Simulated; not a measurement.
# As (slab): what the fields show

```
As
1.0
     3.40600    0.00000    0.00000
    -1.70300    2.94968    0.00000
     0.00000    0.00000   28.57424
As
2
Direct
  0.33333 0.66667 0.50000
  0.66667 0.33333 0.50000
```

The calculation used DFT PBE+D3(BJ), scalar-relativistic, plane waves, PAW.

Core electrons are frozen (PAW), and the valence fields are smoothed inside the atomic spheres.

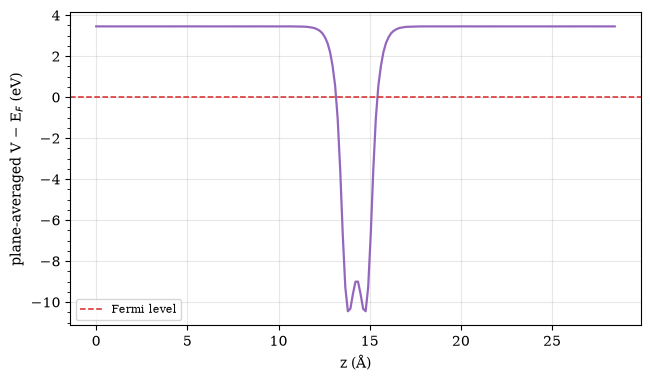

Figure 1. Plane average of the electrostatic potential (local pseudopotential plus Hartree) felt by an electron across the slab.

> How far above the Fermi level of the calculation is the vacuum level?

3.5 eV.

> How thick is the slab, and how wide the vacuum?

The outermost nuclei are 0.0 Å apart, in 1 atomic plane; the rest of the cell's height, 28.6 Å, is vacuum.

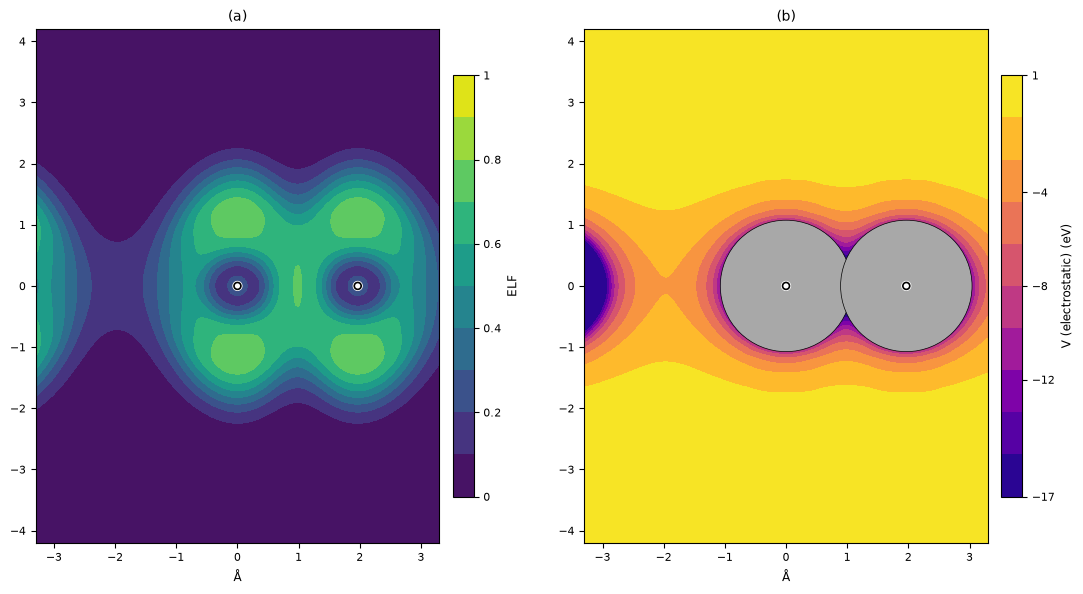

Figure 2. (a) ELF; (b) electrostatic potential (local pseudopotential plus Hartree) felt by an electron on the (110) plane of the calculation cell, a cut from vacuum to vacuum. Circles mark the nuclei in the plane (As). Grey discs cover the atomic cores in the potential map.

> What does the map show?

- Atoms in the plane: As.
- As–As (1.97 Å): the ELF peaks at about 0.70 between the atoms.
- Outside the cores the potential energy rises away from the atoms and is highest in the vacuum; its zero is arbitrary.

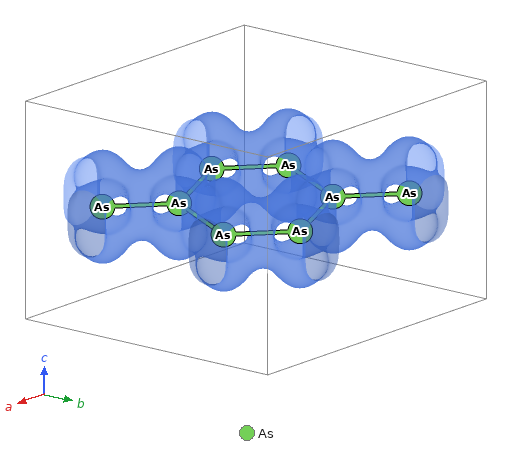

Figure 3. Isosurface of the ELF at 0.6 (blue), seen at an oblique angle. Only the valence region is drawn (cores and ρ < 0.01 e/Å³ removed). Sticks mark near contacts.

> What do the ELF domains correspond to?

At this value the surface marks out sheets that run through the cell in two directions, counted in one cell of 2 atoms. Counts are for one cell; the picture repeats the cell along the surface. There are no localised bonds or lone pairs at this value.

Cost: the PBE+D3(BJ) single point behind this (2 atoms in its input) took 5.3 s on one thread of Intel Xeon Platinum 8375C (Ice Lake). The command was `dft run input.yaml --threads 1 --pin off --max-ram 3072MiB --backend cpu --events-out ev --progress --plain --runs-dir out`. The host was shared, so the time is rough. The program was a development build.
